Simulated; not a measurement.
**TiO2: single-point calculation**

TiO2 (I4₁/amd, 6 atoms in the cell), computed with DFT, PBE, plane waves, PAW, no spin polarisation.

The structure derives from a Materials Project entry. Some settings of this run were made unusual or wrong on purpose.

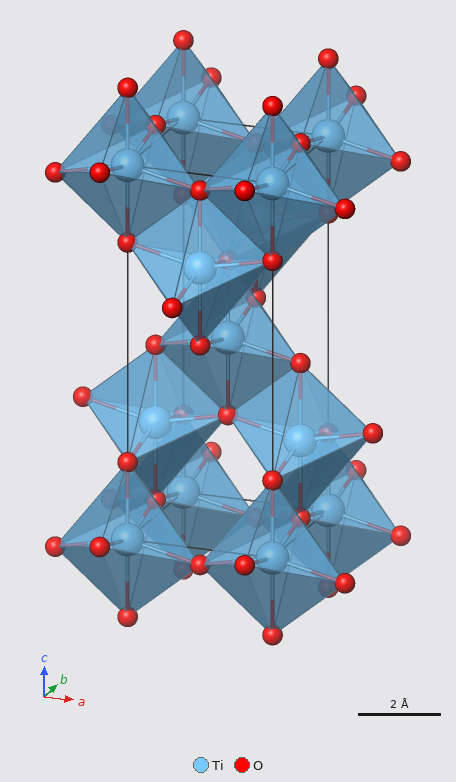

*The input geometry (polyhedral view of the cell 2 times as large as that of the calculation, set on its symmetry axes, seen at an oblique angle; polyhedra are completed across the faces of the cell).*

### The input
```yaml
crystal:
  lattice:
    - [-1.8995999931, 1.8995999931, 4.8488732009]
    - [1.8995999931, -1.8995999931, 4.8488732009]
    - [1.8995999931, 1.8995999931, -4.8488732009]
  atoms:
    - { symbol: Ti, position: [0.0, 0.0, 0.0] }
    - { symbol: Ti, position: [0.75, 0.25, 0.5] }
    - { symbol: O, position: [0.9564814577, 0.4564814577, 0.5] }
    - { symbol: O, position: [0.2064814577, 0.2064814577, 0.0] }
    - { symbol: O, position: [0.5435185423, 0.0435185423, 0.5] }
    - { symbol: O, position: [0.7935185423, 0.7935185423, 0.0] }
basis:
  ecutwfc: 420
kpoints:
  mp_grid: { grid: [10, 10, 10] }
hamiltonian:
  xc: pbe
scf:
  occupations: { method: gaussian, width: 0.02 }
  mixing: { algorithm: anderson, beta: 0.005, ndim: 1 }
  max_iter: 75
output:
  forces: true
  eigenvalues: true
  stress: true
```

Command:
```bash
dft run input.yaml --threads 4 --pin off --max-ram 8192MiB --backend cpu --events-out ev --progress --plain --runs-dir out
```

### Output
```
basis.fft_grid_basis auto: the FFT boxes are laid along the combinations [[1, 0, 1], [0, 1, 1], [0, 0, 1]] of the cell's own vectors, 3.799, 3.799 and 5.543 Å long. The dense box has 27×27×40 points. Along the cell's own vectors, as sized, it would have 40×40×40, 2.19 times as many. Of the 16 symmetry operations that the crystal satisfies within crystal.symmetry.tolerance (time reversal apart; of a slab, those that keep its plane) the dense box along the cell's own vectors carries 16, and the one as laid loses 14 of those. basis.fft_grid_basis: typed keeps the cell's own vectors: state it where this run's energies or levels are differenced outside the engine with another run's, or held beside a run that keeps those vectors.
Engine: dft, x86_64-unknown-linux-gnu
Pseudopotentials: kind: paw
Pseudopotential: Ti, paw, valence charge 12, recommended cutoff 420 eV (normal), Ti.paw
Pseudopotential: O, paw, valence charge 6, recommended cutoff 420 eV (normal), O.paw
Functional definition: PBE
  parameter kappa = 0.804
  parameter beta = 0.06672455060314922
  exchange = pbe_x(kappa = kappa, mu = beta*pi^2/3)
  correlation = pbe_c(beta = beta)
Crystal: 6 atoms, lattice volume = 69.988 Å³
Basis set: ecut = 420 eV, 1365 PW (Γ), FFT grids on a1+a3, a2+a3, a3, exchange–correlation on 54×54×80 points (8 copies of the dense FFT grid, shifted against one another)
Bands: 30, of which v1, the nominal top of the filled ones, is band 24 counted from 1 (23 counted from 0)
Symmetry: 16 space group operations
Space group: I41/amd (ITA 141), of the structure as read, at distance tolerance 4.1e-5 Å
k-points: 102 of 1000
Non-local potential: Ti, projectors of the file, l = 0: 3, l = 1: 2, l = 2: 3, l = 3: 1
Non-local potential: O, projectors of the file, l = 0: 2, l = 1: 2, l = 2: 1
PAW form: soft (Blöchl's): semilocal exchange-correlation on the pseudo side does not see the compensation charge
PAW one-centre angular grid: Ti, 590 points (default); XC on 64 Gauss nodes
PAW one-centre angular grid: O, 110 points (default); XC on 64 Gauss nodes
Initial density: superposition of atomic densities (neutral atoms: chi_scale 0, normalization atom), corrected by the library's trained network
Initial wavefunctions: pseudopotential atomic-orbital guess
Functional: x = pbe(κ = 0.804, μ = 0.2195149727645171), c = pbe(β = 0.06672455060314922)
SCF iter   1: F=—  HF=-7277.497932 eV  |F-HF|=—  |Δ(HF+E_count)|=         —  Δρ=3.23e-3  dr2=2.13e-3  ethr=1.77e-3  ⟨swp⟩=5.3  Hψ=12695  notcnv=0
preconditioner: auto → Resta (q_TF=auto, 2.562 Å⁻¹)  ε∞=8.0  [insulator: Δε(μ)=2.140 eV  Ē_g=9.506 eV  σ=0.020 eV  W_gap=1.00  n_scr=22 (ndim 1)  ℏωp=25.1 eV  f_vac=0.107  D(μ)=0.00/eV (n_scr^D=0)  ε∞_Penn≈8.0]
SCF iter   2: F=—  HF=-7277.497922 eV  |F-HF|=—  |Δ(HF+E_count)|=   9.95e-6  Δρ=3.22e-3  dr2=2.14e-3  ethr=4.44e-6  ⟨swp⟩=2.0  Hψ=4421  notcnv=0  defer=80
SCF iter   3: F=—  HF=-7277.497941 eV  |F-HF|=—  |Δ(HF+E_count)|=   1.82e-5  Δρ=3.20e-3  dr2=2.10e-3  ethr=4.44e-6  ⟨swp⟩=1.0  Hψ=2887  notcnv=0  defer=80
SCF iter   4: F=—  HF=-7277.497954 eV  |F-HF|=—  |Δ(HF+E_count)|=   1.39e-5  Δρ=3.18e-3  dr2=2.07e-3  ethr=4.38e-6  ⟨swp⟩=1.0  Hψ=2887  notcnv=0  defer=34
automatic band count: iteration 4 solves 29 bands in place of 30: the levels show a gap, and the empty bands left out lie too high to hold charge; the band table lists the bands solved (type scf.n_extra_bands for more)
SCF iter   5: F=—  HF=-7277.497968 eV  |F-HF|=—  |Δ(HF+E_count)|=   1.38e-5  Δρ=3.17e-3  dr2=2.05e-3  ethr=4.32e-6  ⟨swp⟩=1.0  Hψ=2887  notcnv=0  defer=34
SCF iter   6: F=—  HF=-7277.497982 eV  |F-HF|=—  |Δ(HF+E_count)|=   1.42e-5  Δρ=3.15e-3  dr2=2.02e-3  ethr=4.26e-6  ⟨swp⟩=1.0  Hψ=2887  notcnv=0  defer=34
SCF iter   7: F=—  HF=-7277.497996 eV  |F-HF|=—  |Δ(HF+E_count)|=   1.39e-5  Δρ=3.13e-3  dr2=1.99e-3  ethr=4.21e-6  ⟨swp⟩=1.0  Hψ=2887  notcnv=0  defer=34
SCF iter   8: F=—  HF=-7277.498010 eV  |F-HF|=—  |Δ(HF+E_count)|=   1.35e-5  Δρ=3.12e-3  dr2=1.97e-3  ethr=4.15e-6  ⟨swp⟩=1.0  Hψ=2887  notcnv=0  defer=34
SCF iter   9: F=—  HF=-7277.498023 eV  |F-HF|=—  |Δ(HF+E_count)|=   1.34e-5  Δρ=3.10e-3  dr2=1.94e-3  ethr=4.10e-6  ⟨swp⟩=1.0  Hψ=2887  notcnv=0  defer=34
SCF iter  10: F=—  HF=-7277.498037 eV  |F-HF|=—  |Δ(HF+E_count)|=   1.38e-5  Δρ=3.08e-3  dr2=1.92e-3  ethr=4.05e-6  ⟨swp⟩=1.0  Hψ=2887  notcnv=0  defer=34
SCF iter  11: F=—  HF=-7277.498050 eV  |F-HF|=—  |Δ(HF+E_count)|=   1.28e-5  Δρ=3.07e-3  dr2=1.90e-3  ethr=4.00e-6  ⟨swp⟩=1.0  Hψ=2887  notcnv=0  defer=34
SCF iter  12: F=—  HF=-7277.498063 eV  |F-HF|=—  |Δ(HF+E_count)|=   1.35e-5  Δρ=3.05e-3  dr2=1.87e-3  ethr=3.95e-6  ⟨swp⟩=1.0  Hψ=2887  notcnv=0  defer=34
SCF iter  13: F=—  HF=-7277.498077 eV  |F-HF|=—  |Δ(HF+E_count)|=   1.34e-5  Δρ=3.04e-3  dr2=1.85e-3  ethr=3.90e-6  ⟨swp⟩=1.0  Hψ=2887  notcnv=0  defer=34
SCF iter  14: F=—  HF=-7277.498090 eV  |F-HF|=—  |Δ(HF+E_count)|=   1.29e-5  Δρ=3.02e-3  dr2=1.83e-3  ethr=3.85e-6  ⟨swp⟩=1.0  Hψ=2887  notcnv=0  defer=34
SCF iter  15: F=—  HF=-7277.498103 eV  |F-HF|=—  |Δ(HF+E_count)|=   1.33e-5  Δρ=3.01e-3  dr2=1.81e-3  ethr=3.81e-6  ⟨swp⟩=1.0  Hψ=2887  notcnv=0  defer=34
SCF iter  16: F=—  HF=-7277.498116 eV  |F-HF|=—  |Δ(HF+E_count)|=   1.31e-5  Δρ=2.99e-3  dr2=1.78e-3  ethr=3.76e-6  ⟨swp⟩=1.0  Hψ=2887  notcnv=0  defer=34
SCF iter  17: F=—  HF=-7277.498129 eV  |F-HF|=—  |Δ(HF+E_count)|=   1.30e-5  Δρ=2.97e-3  dr2=1.76e-3  ethr=3.72e-6  ⟨swp⟩=1.0  Hψ=2887  notcnv=0  defer=34
SCF iter  18: F=—  HF=-7277.498142 eV  |F-HF|=—  |Δ(HF+E_count)|=   1.28e-5  Δρ=2.96e-3  dr2=1.74e-3  ethr=3.67e-6  ⟨swp⟩=1.0  Hψ=2887  notcnv=0  defer=34
SCF iter  19: F=—  HF=-7277.498155 eV  |F-HF|=—  |Δ(HF+E_count)|=   1.30e-5  Δρ=2.94e-3  dr2=1.72e-3  ethr=3.63e-6  ⟨swp⟩=1.0  Hψ=2887  notcnv=0  defer=34
SCF iter  20: F=—  HF=-7277.498168 eV  |F-HF|=—  |Δ(HF+E_count)|=   1.28e-5  Δρ=2.93e-3  dr2=1.70e-3  ethr=3.58e-6  ⟨swp⟩=1.0  Hψ=2887  notcnv=0  defer=34
SCF iter  21: F=—  HF=-7277.498180 eV  |F-HF|=—  |Δ(HF+E_count)|=   1.26e-5  Δρ=2.91e-3  dr2=1.68e-3  ethr=3.54e-6  ⟨swp⟩=1.0  Hψ=2887  notcnv=0  defer=34
SCF iter  22: F=—  HF=-7277.498192 eV  |F-HF|=—  |Δ(HF+E_count)|=   1.22e-5  Δρ=2.90e-3  dr2=1.66e-3  ethr=3.50e-6  ⟨swp⟩=1.0  Hψ=2887  notcnv=0  defer=34
SCF iter  23: F=—  HF=-7277.498204 eV  |F-HF|=—  |Δ(HF+E_count)|=   1.21e-5  Δρ=2.89e-3  dr2=1.64e-3  ethr=3.46e-6  ⟨swp⟩=1.0  Hψ=2887  notcnv=0  defer=34
SCF iter  24: F=—  HF=-7277.498217 eV  |F-HF|=—  |Δ(HF+E_count)|=   1.23e-5  Δρ=2.87e-3  dr2=1.62e-3  ethr=3.42e-6  ⟨swp⟩=1.0  Hψ=2887  notcnv=0  defer=34
SCF iter  25: F=—  HF=-7277.498229 eV  |F-HF|=—  |Δ(HF+E_count)|=   1.23e-5  Δρ=2.86e-3  dr2=1.60e-3  ethr=3.38e-6  ⟨swp⟩=1.0  Hψ=2887  notcnv=0  defer=34
SCF iter  26: F=—  HF=-7277.498241 eV  |F-HF|=—  |Δ(HF+E_count)|=   1.16e-5  Δρ=2.84e-3  dr2=1.58e-3  ethr=3.34e-6  ⟨swp⟩=1.0  Hψ=2887  notcnv=0  defer=34
SCF iter  27: F=—  HF=-7277.498303 eV  |F-HF|=—  |Δ(HF+E_count)|=   6.26e-5  Δρ=2.83e-3  dr2=1.57e-3  ethr=3.30e-6  ⟨swp⟩=1.0  Hψ=2887  notcnv=0  defer=34
SCF iter  28: F=—  HF=-7277.498319 eV  |F-HF|=—  |Δ(HF+E_count)|=   1.56e-5  Δρ=2.81e-3  dr2=1.55e-3  ethr=3.26e-6  ⟨swp⟩=1.0  Hψ=2887  notcnv=0  defer=34
SCF iter  29: F=—  HF=-7277.498331 eV  |F-HF|=—  |Δ(HF+E_count)|=   1.18e-5  Δρ=2.80e-3  dr2=1.53e-3  ethr=3.23e-6  ⟨swp⟩=1.0  Hψ=2887  notcnv=0  defer=34
SCF iter  30: F=—  HF=-7277.498343 eV  |F-HF|=—  |Δ(HF+E_count)|=   1.18e-5  Δρ=2.79e-3  dr2=1.51e-3  ethr=3.19e-6  ⟨swp⟩=1.0  Hψ=2887  notcnv=0  defer=34
SCF iter  31: F=—  HF=-7277.498354 eV  |F-HF|=—  |Δ(HF+E_count)|=   1.12e-5  Δρ=2.77e-3  dr2=1.50e-3  ethr=3.15e-6  ⟨swp⟩=1.0  Hψ=2887  notcnv=0  defer=34
SCF iter  32: F=—  HF=-7277.498186 eV  |F-HF|=—  |Δ(HF+E_count)|=   1.68e-4  Δρ=2.76e-3  dr2=1.48e-3  ethr=2.08e-6  ⟨swp⟩=5.5  Hψ=15627  notcnv=0
Mixer restart at iter 32: flushing history
automatic band count: iteration 32 solves 30 bands in place of 29: the mixing has stalled, and the SCF is to minimise its free energy, so it keeps every band
iteration 32: the SCF's residuals had fallen too slowly under its mixing. It goes on by minimising its free energy, and can end on another state than longer mixing would; under `scf.algorithm: density_mixing` no SCF does so, but by `scf.convergence.dm_fallback`
SCF iter  33: F=—  HF=-7277.499952 eV  |F-HF|=—  |Δ(HF+E_count)|=   1.77e-3  Δρ=7.53e-4  dr2=2.73e-4  ethr=2.08e-6  ⟨swp⟩=4.0  Hψ=23105  notcnv=0
SCF iter  34: F=—  HF=-7277.499883 eV  |F-HF|=—  |Δ(HF+E_count)|=   6.91e-5  Δρ=1.29e-4  dr2=8.16e-6  ethr=5.69e-7  ⟨swp⟩=3.3  Hψ=13878  notcnv=0
SCF iter  35: F=—  HF=-7277.499882 eV  |F-HF|=—  |Δ(HF+E_count)|=   1.30e-6  Δρ=2.80e-5  dr2=3.65e-7  ethr=1.70e-8  ⟨swp⟩=2.0  Hψ=9221  notcnv=0
SCF iter  36: F=-7277.499881 eV  HF=-7277.499881 eV  |F-HF|=2.60e-9  |Δ(HF+E_count)|=   1.56e-7  Δρ=2.46e-6  dr2=3.17e-9  ethr=2.08e-10  ⟨swp⟩=3.5  Hψ=11927  notcnv=0
SCF iter  37: F=-7277.499881 eV  HF=-7277.499881 eV  |F-HF|=2.59e-9  |Δ(HF+E_count)|=  9.09e-13  Δρ=2.46e-6  dr2=3.16e-9  ethr=6.60e-12  ⟨swp⟩=1.8  Hψ=10881  notcnv=0
SCF 1 converged in 37 iterations: F = -7277.499881 eV  dr2 = 3.16e-9
  greatest PAW one-centre occupation: 0.999 electrons in one spin orbital (limit 2), on the Ti atom at site 1 (counted from 0), in its partial waves of l = 0
```

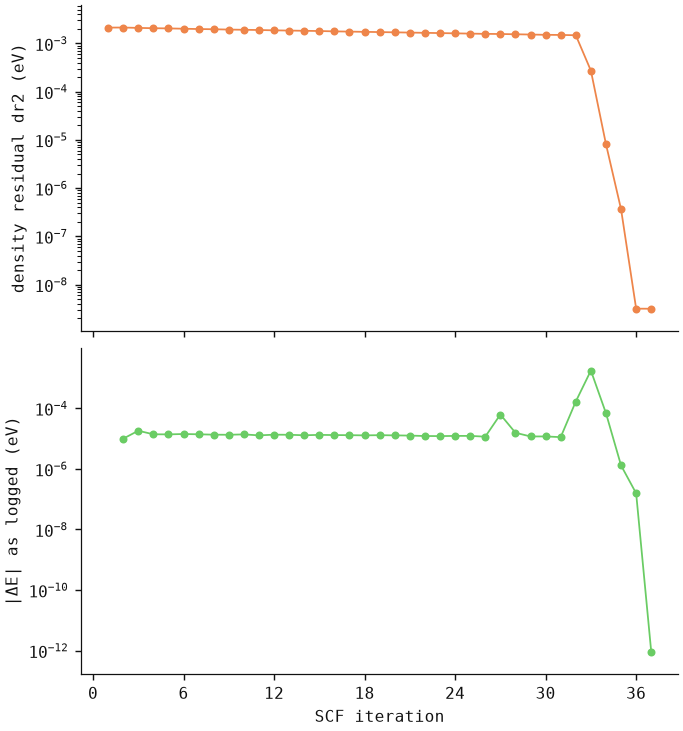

*Convergence of the self-consistent field: density residual dr2 and size of the energy change against the SCF iteration.*

The residual lingers near 2 × 10⁻³ from about step 1 to 32 before it falls again.

```
SCF converged after 37 iterations
Free energy (F): -7277.499881 eV
Harris-Foulkes:  -7277.499881 eV  (|F-HF|=2.59e-9)
Internal energy: -7277.499881 eV  (E = F + TS)
E sigma→0 (E₀):  -7277.499881 eV
Fermi energy:    8.031744 eV
--- Per-component energies (eV) ---
  E_band       = -471.279884
  E_kinetic    = 1244.866612
  E_local      = -3616.081959  (includes V_loc(G=0)·N_el)
  E_nonlocal   = 196.372860
  E_hartree    = 1401.056366
  E_xc         = -492.101544
  E_vxc        = -623.122935  (∫ρ·V_xc dr)
  E_paw        = -2721.734166  (= ΣΔE_a)
  E_vpaw       = -475.433676  (= ΣTr[D̂ρ^β])
  E_aug_tail   = 0.010155  (compensation charges beyond the density's cutoff)
  E_ewald      = -3289.888206
  E_smearing   = -0.000000  (= −TS)
  E_closure    = -0.000000  (closes the sum)
  Σ components = -7277.499881   (vs F -7277.499881, Δ=0.00e0)
--- Forces (eV/Å), atoms counted from 1 ---
  atom   1  Ti    -0.00000000    -0.00000000     0.00000000
  atom   2  Ti     0.00000000    -0.00000000     0.00000000
  atom   3  O      0.00000000    -0.00000000     0.00118382
  atom   4  O      0.00000000     0.00000000     0.00118382
  atom   5  O      0.00000000     0.00000000    -0.00118382
  atom   6  O      0.00000000     0.00000000    -0.00118382
  max |Σ_I F_I| component: 4.36e-18 eV/Å
--- Stress (GPa, compression-positive) ---
       -0.006699       0.000000      -0.000000
        0.000000      -0.006699      -0.000000
       -0.000000      -0.000000       0.042350
  P = ⅓ Tr σ = 0.0097 GPa (0.097 kbar)
--- Band table (eV; the first three rows and the last of 102) ---
  k-point 0: bands = ["-49.4289", "-49.3771", "-25.8693", "-25.6528", "-25.6528", "-25.5908", "-25.5908", "-25.5141", "-10.5818", "-9.5620", "-9.4886", "-9.1078", "3.0920", "3.1959", "3.1959", "3.5991", "4.9838", "4.9838", "5.0110", "6.1820", "6.1820", "6.1906", "6.5542", "6.5542", "9.0993", "9.7675", "10.9560", "10.9560", "10.9615", "10.9615"]
  k-point 1: bands = ["-49.4272", "-49.3780", "-25.8681", "-25.6693", "-25.6585", "-25.6001", "-25.5911", "-25.5112", "-10.4896", "-9.5073", "-9.4499", "-9.0840", "2.9968", "3.0802", "3.0862", "3.6136", "4.7909", "5.0728", "5.1208", "5.9631", "5.9820", "6.0954", "6.2369", "6.6691", "9.5077", "9.8301", "10.5330", "10.7377", "10.7945", "10.9070"]
  k-point 2: bands = ["-49.4226", "-49.3807", "-25.8649", "-25.7089", "-25.6730", "-25.6245", "-25.5900", "-25.5092", "-10.2352", "-9.3698", "-9.3437", "-9.0234", "2.6289", "2.8478", "3.0395", "3.7096", "4.3879", "4.8722", "5.0806", "5.3417", "5.4058", "5.8482", "6.3823", "6.7739", "9.8654", "10.0888", "10.2569", "10.5612", "10.6012", "11.0309"]
  k-point 101: bands = ["-49.4030", "-49.4030", "-25.6945", "-25.6945", "-25.6732", "-25.6732", "-25.5701", "-25.5701", "-10.0368", "-10.0368", "-9.3555", "-9.3555", "3.2735", "3.2735", "3.3445", "3.3445", "5.0052", "5.0052", "5.6446", "5.6446", "5.7408", "5.7408", "6.8728", "6.8728", "9.4226", "9.4226", "10.6839", "10.6839", "11.2432", "11.2432"]
```

### Outcome

- outcome: converged
- space group (tolerance 0.01 Å): I4₁/amd (141)
- electrons treated: 48
- free energy: −7277.4999 eV
- Fermi energy: 8.032 eV
- gap on the k-point mesh: 2.14 eV
- pressure: 0.01 GPa
- largest force (length of the vector): 0.001 eV/Å
- hardware: 4 threads of Intel Xeon (Sapphire Rapids), 192 GiB of memory available, shared host
- wall time: 18 s (CPU time 67 s)
- peak memory: 0.79 GiB

### Notes

A setting was made wrong on purpose: mixing far too weak (`scf.mixing`). It hardly changed the energy here: the run converged to that of the sound run within 1 meV per atom.
